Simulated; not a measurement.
# SrBi₃: what the electrons do

Space group Pm-3m. The cell comes from a database of computed structures, not from a measurement.

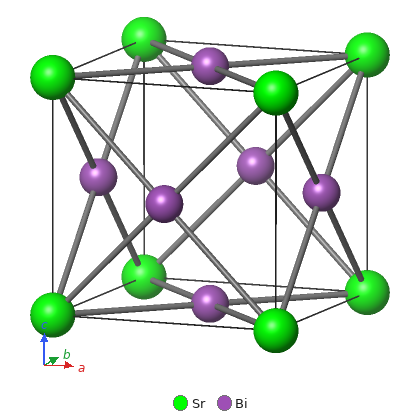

The conventional cell.

The calculation's input:

```
crystal:
  lattice:
    - [5.05221907, 0.0, 0.0]
    - [0.0, 5.05221907, 0.0]
    - [0.0, 0.0, 5.05221907]
  atoms:
    - { symbol: Sr, position: [0.0, 0.0, 0.0] }
    - { symbol: Bi, position: [0.5, 0.5, 0.0] }
    - { symbol: Bi, position: [0.5, 0.0, 0.5] }
    - { symbol: Bi, position: [0.0, 0.5, 0.5] }
basis:
  ecutwfc: 420
  fft_grid_basis: typed
kpoints:
  mp_grid: { grid: [8, 8, 8] }
hamiltonian:
  xc: pbe
scf:
  occupations: { method: gaussian, width: 0.05 }
output:
  forces: true
  stress: true
  eigenvalues: true
  bader: true
  write_density: true
  volumetric_format: npy
  elf: true
```

Launched as:

```sh
dft run input.yaml --threads 1 --pin off --max-ram 2560MiB --backend cpu --events-out ev --progress --plain --runs-dir out
```

The picture shows the conventional cell (a = 5.05 Å, b = 5.05 Å, c = 5.05 Å, α = 90.00°, β = 90.00°, γ = 90.00°).

The calculation used an electronic-structure code, DFT PBE, scalar-relativistic, plane waves, PAW.

Core electrons are frozen (PAW), so the maps are meaningful between the atoms, not at the nuclei.

### 1. Bonding charge

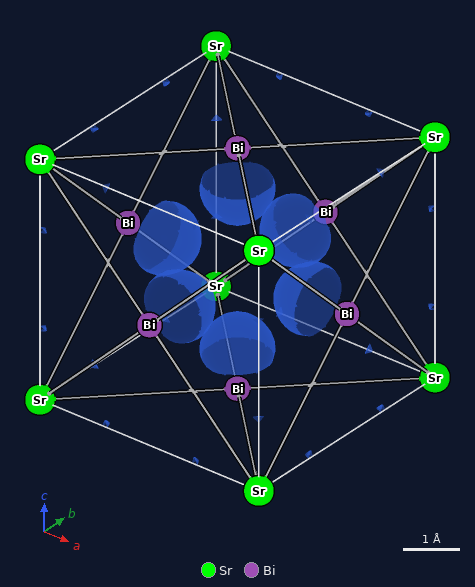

Bonding charge density, ρ(crystal) − Σ ρ(neutral atoms): blue surfaces at −0.015, none at +0.015 e/Å³, in the conventional cell seen at an oblique angle (the regions close to the nuclei are left out). Cores are masked to 1.0 Å (Sr) and 0.9 Å (Bi).

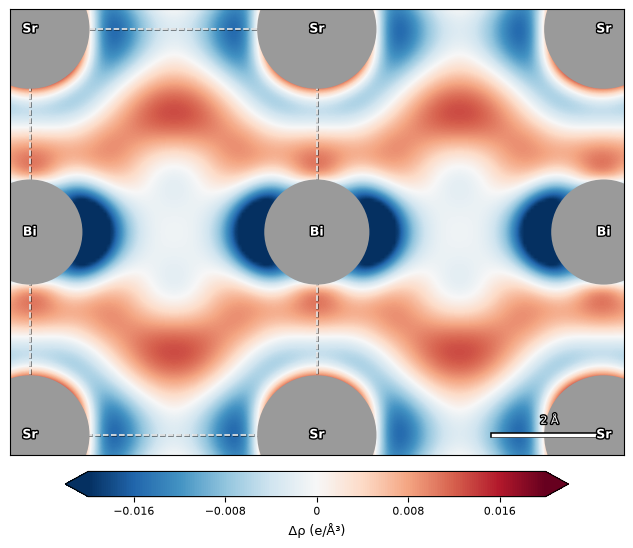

Also shown: a map on the (101) plane of the conventional cell, with grey discs over the atomic cores.

Where does charge go when the atoms form this crystal?

Bi–Bi (3.57 Å): Δρ is +0.010 e/Å³ at the midpoint (this contact isn't in the plane drawn). Bi–Sr (3.57 Å): Δρ is about zero at the midpoint. Over the whole cell, outside the masked cores, the largest gain, 0.013 e/Å³, lies 1.8 Å from a bismuth nucleus, and the largest loss, 0.03 e/Å³, lies 1.1 Å from a bismuth nucleus. The rearranged charge, half the integral of |Δρ|, is about 0.11 e an atom.

### 2. One group of states

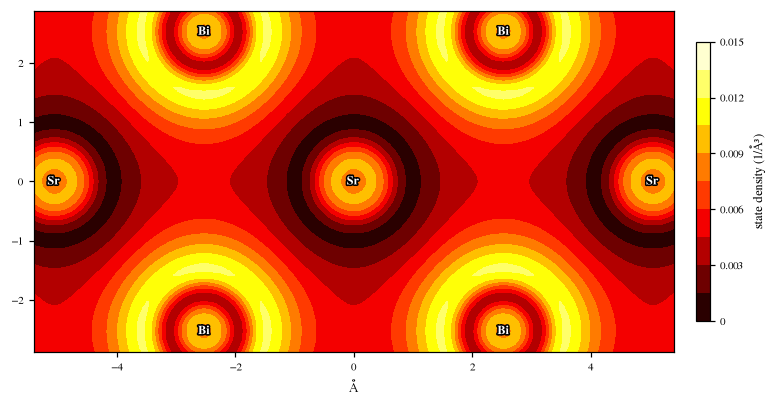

Density of the Kohn–Sham states from −4.9 to −3.3 eV about the Fermi level (the lower third of the occupied valence band), scaled to one electron a cell: a map on the (010) plane of the conventional cell.

What is the character of these states?

Löwdin projections on the PAW files' atomic orbitals give Bi 6p (90 %).
In space (atomic cells sized by Bader volumes) the density divides as Bi about 90 % and Sr about 10 %.

### 3. Moving an atom

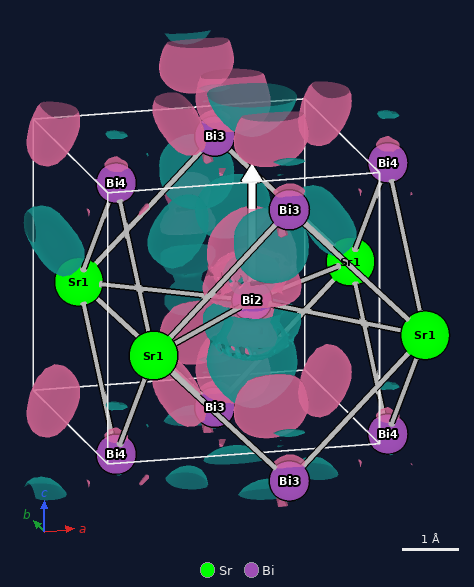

Bi2 was moved by 0.15 Å along [0 0 1] in the axes of the cell drawn (arrow, not to scale). Change of the density less the rigid motion of the neutral atom's own density: teal surfaces at +0.002 and pink ones at −0.002 e/Å³, in the cell of the calculation (origin moved) seen slightly off an axis.

Describe the electronic response.

About 0.05 e is rearranged in the cell. Outside the cores the largest gain, 0.008 e/Å³, lies 1.4 Å from a bismuth nucleus, and the largest loss, 0.007 e/Å³, lies 1.1 Å from a bismuth nucleus.

What restoring force does the calculation give for this move?

The force on it changes by 0.27 eV/Å along the move, against it: a stiffness of about 1.8 eV/Å² for this sublattice shift.

### 4. Change of volume

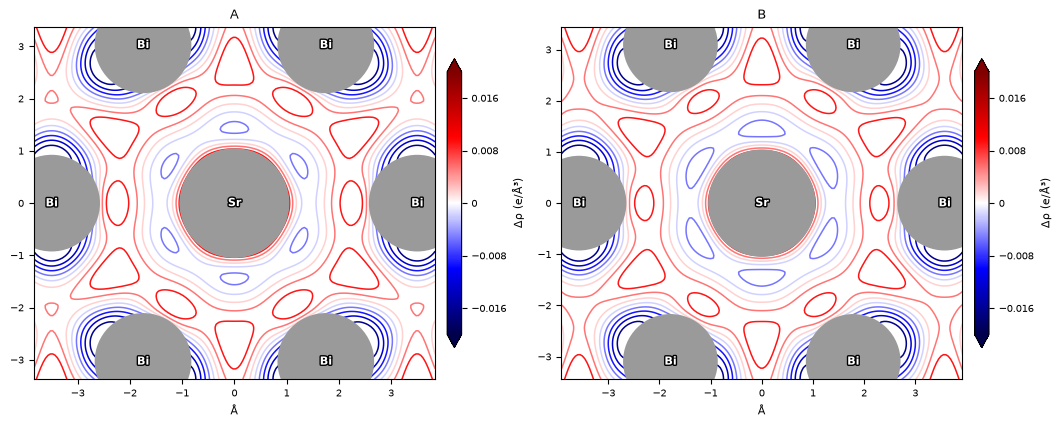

SrBi₃: deformation density on the (111) plane of the conventional cell at two volumes, with the same fractional coordinates and one colour scale. Grey discs cover the cores. Panel A has 94 % of the volume of panel B.

What changes between the database cell and the scaled one?

From B to A, Bi–Bi goes from 3.57 to 3.50 Å, and Δρ at its midpoint from +0.010 to +0.011 e/Å³. From B to A, Bi–Sr goes from 3.57 to 3.50 Å, and Δρ at its midpoint stays at about zero. The pressure is 0.7 GPa in B and 3.9 GPa in A. The rearranged charge is 0.11 e an atom in B and 0.11 e in A.

### 5. Putting it together

The two pressures give a mean stiffness −ΔP/Δln V of about 51 GPa over this range, with the atoms held at their fractional positions.

Run times: 4 timed runs behind this (inputs of 4 atoms) needed 6.2 to 45 s of wall time each, on one thread of Intel Xeon 6975P-C (Granite Rapids). The hosts were shared with other jobs. The program was a development build.
